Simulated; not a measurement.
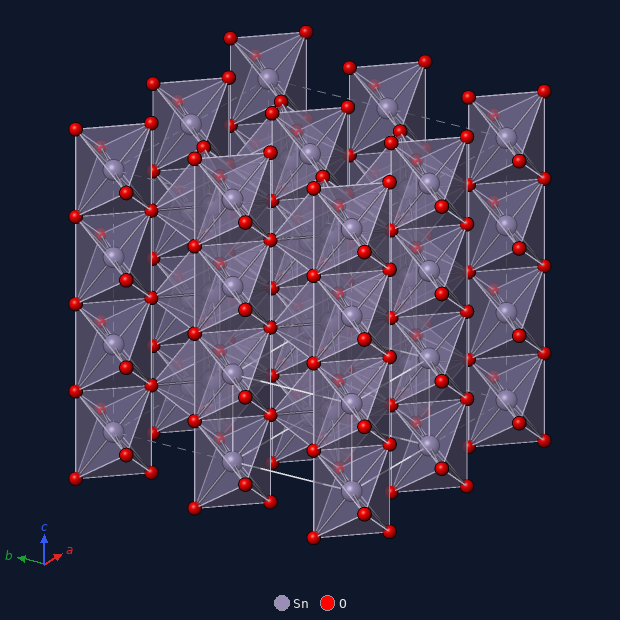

Polyhedra are drawn about Sn (bonds: O–Sn below 2.4 Å); other atoms are plain spheres.

The compound is SnO₂ (space group P4_2/mnm, No. 136), taken as the geometry relaxed at fixed volume with DFT PBE, scalar-relativistic, plane waves, PAW.

> What figure surrounds each Sn atom, and what does it share with the other drawn polyhedra?

Sn: SnO6 octahedron, sharing edges with two neighbours and corners with eight neighbours.

> How do these polyhedra hang together as a whole?

They form a three-dimensional framework of corner- and edge-sharing octahedra.

> How far apart are the centres of linked polyhedra?

Centre to centre across a shared edge: 3.25 Å; across a shared corner: 3.82 Å.

Timing: the PBE fixed-volume relaxation behind this (6 atoms in its input) took 60 s on one thread of Intel Xeon Platinum 8259CL (Skylake/Cascade Lake). The host was shared, and the program was a development build.
